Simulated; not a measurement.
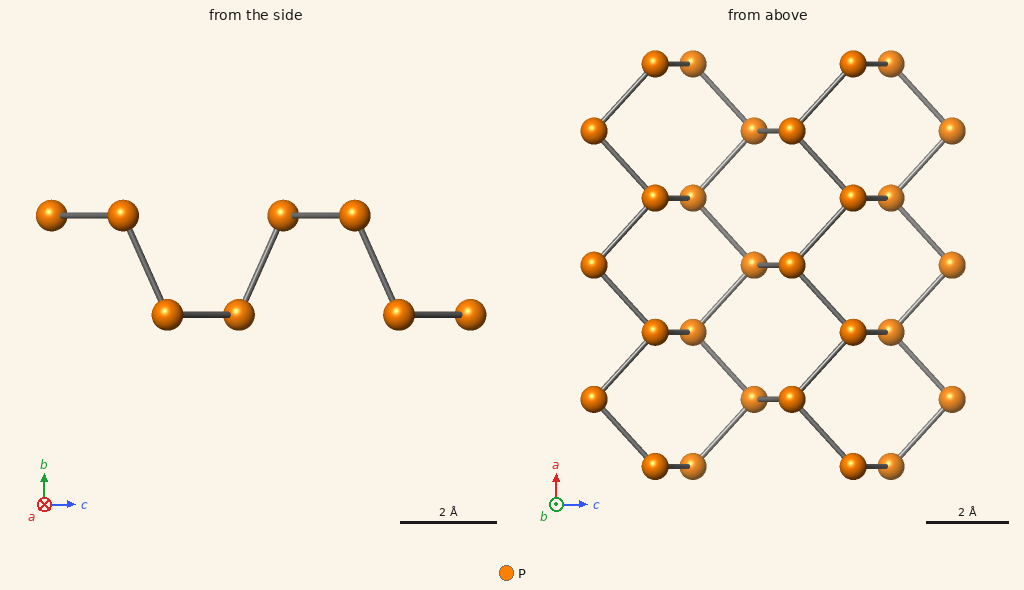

A ball-and-stick picture of a periodic sheet, seen from the side and from above. The surface normal points up in side views; the vacuum is left out. 3×2 cells are drawn in the plane, with atoms at the edges repeated.

The cell holds 4 P.

What is the slab's thickness, atom centre to atom centre?

About 2.1 Å from the lowest to the highest atom.

Go down through the slab and list the planes.

Two planes: P / P.

What bonds hold it together?

P is surrounded by three P in a trigonal pyramidal arrangement at about 2.2 to 2.3 Å. The contacts within bonding distance build P layers parallel to the surface.

Provenance: a structure listed in the Materials Project. The structure drawn was relaxed with the program, DFT PBE, scalar-relativistic, plane waves, PAW.

The PBE cell relaxation behind this (4 atoms in its input) took 41 s (wall time) on one thread of Intel Xeon Platinum 8488C (Sapphire Rapids), with a peak memory of 0.68 GiB. The host was shared, so the time is rough. The program was a development build.
